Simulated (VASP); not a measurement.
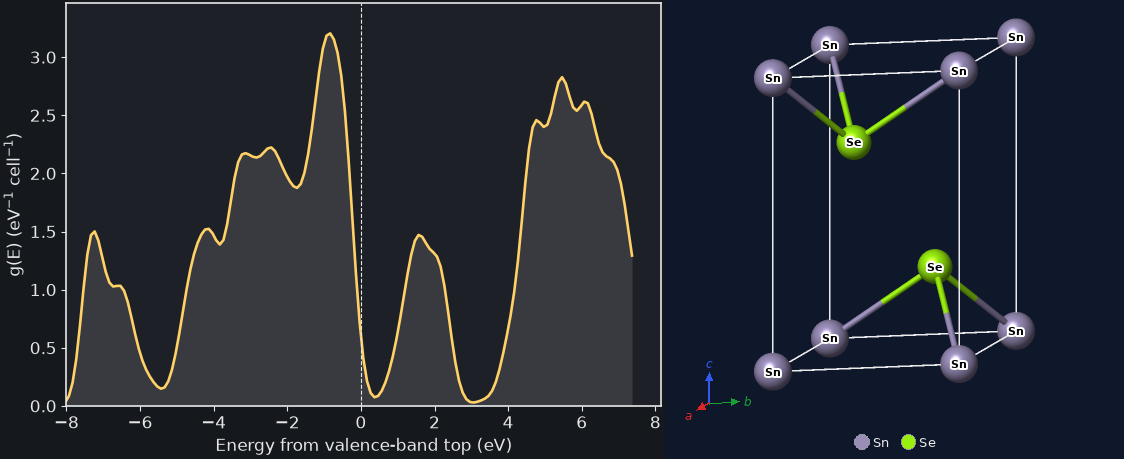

Density of states of CdI2-type SnSe$_{2}$, space group P-3m1 (No. 164), 3 atoms in the cell (a = 3.841 Å, c = 6.007 Å (hexagonal axes)), beside the structure. Level of theory: r2SCAN, VASP PAW PBE potentials, release 64 (Sn_d, Se), no spin polarisation, no spin-orbit coupling, 9×9×5 k mesh, 520 eV cutoff, Gaussian smearing of 0.03 eV; code VASP. Energies are counted from the top of the valence band. The DOS curve is built from the levels of the k mesh with Gaussians 0.55 eV wide, which also blur the band edges; ripples of that width can come from the mesh.

There is a gap; over the k points computed it is 0.66 eV (indirect; the smallest direct gap on the k mesh is 1.21 eV). Within the window shown, the tallest peak of the filled states lies 0.8 eV under the valence-band top, at about 3.2 states per eV and cell.

The PAW data sets were made with another functional. Spin-orbit coupling is left out, which matters for Sn and Se. LDA, GGA and most meta-GGA functionals understate gaps. The cell was relaxed beforehand with PBE+D3.

The r2SCAN band structure behind this (3 atoms in its input) needed 9.8 min of wall time on one MPI rank of Intel Xeon Platinum 8488C (Sapphire Rapids). The command was `mpirun -np 1 vasp_std > vasp.out`. The host was shared, so the time is rough.
